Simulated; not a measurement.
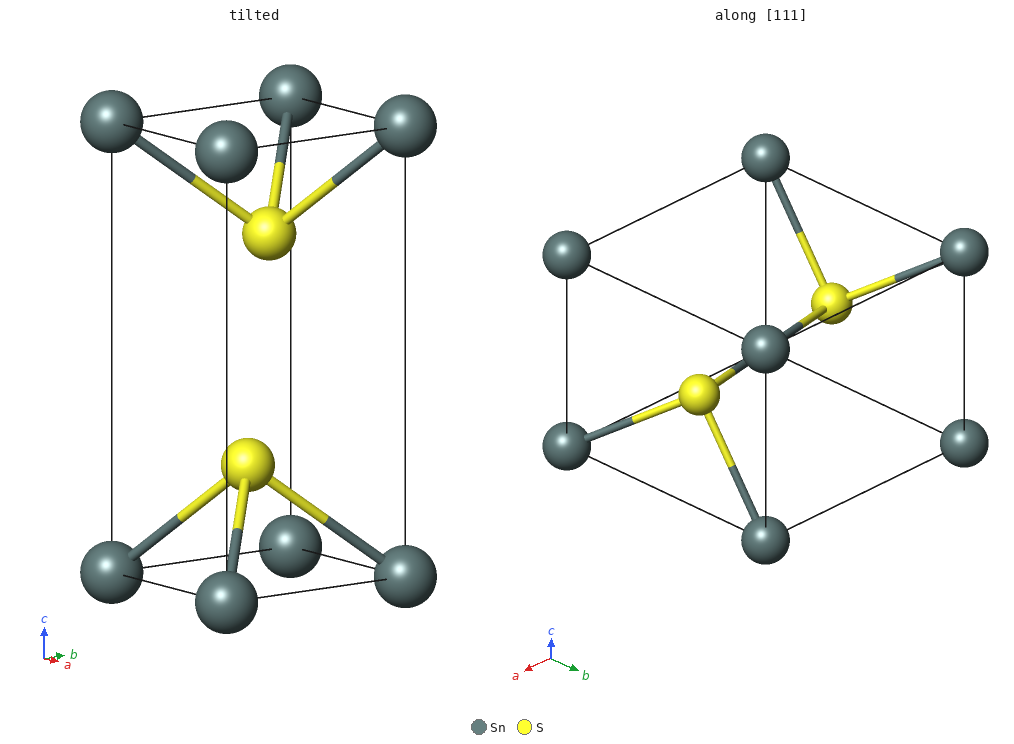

We look at a ball-and-stick model of the crystal slightly off an axis and along [111]. The parallelepiped is the unit cell.

Describe the arrangement of the atoms.

- The structure is one of SnS2.
- Strictly the space group is C2/m (No. 12, within 0.01 Å). It is a distorted form of a primitive hexagonal structure, space group P-3m1 (No. 164) within 0.25 Å: cadmium iodide (CdI₂, 1T) type.
- Content of the cell: 1 Sn, 2 S (Z = 1).
- Each Sn is bonded to six S in an octahedral arrangement. The coordination shell of S holds three Sn in a trigonal pyramidal arrangement.
- The contacts within bonding distance build SnS2 layers parallel to (001).

The structure was taken from a measured structure from the Crystallography Open Database. The cell was then strained or its atoms displaced on purpose. It was the input of a calculation with the program.

Time and hardware: the LDA single point behind this (3 atoms in its input) took 11 s on one thread (processor not recorded). The command was `dft run input.yaml --threads 1 --pin off --max-ram 1228MiB --backend cpu --events-out ev --progress --plain --runs-dir out`. The program was a development build.
